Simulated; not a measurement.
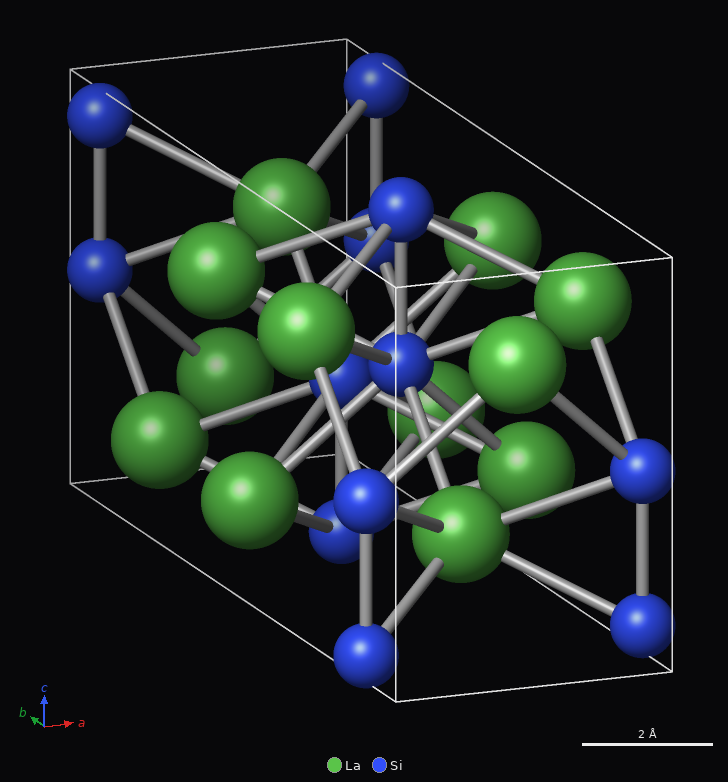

The image is a ball-and-stick drawing of a crystal, viewed slightly off an axis. Lines trace the edges of the conventional unit cell.

Unit-cell dimensions: a = 4.620 Å, b = 13.496 Å, c = 6.668 Å, α = 90.00°, β = 90.00°, γ = 90.00°.

The composition is LaSi.

> Which Bravais lattice does it have?

Base-centred orthorhombic.

> Space group?

Cmcm (No. 63), with La on 4c, La on 4c and Si on 8f.

Provenance: a structure listed in the Materials Project. Earlier steps of the study, as a rule a relaxation of our own, may have changed the cell and positions, so they can lie some per cent off the listed ones. A calculation with the program used it as input.

The PBEsol single point behind this (8 atoms in its input) needed 2.2 s of wall time on 8 threads of Arm Neoverse V2, with a peak memory of 0.89 GiB. The host was shared, so the time is rough. The program was a development build.
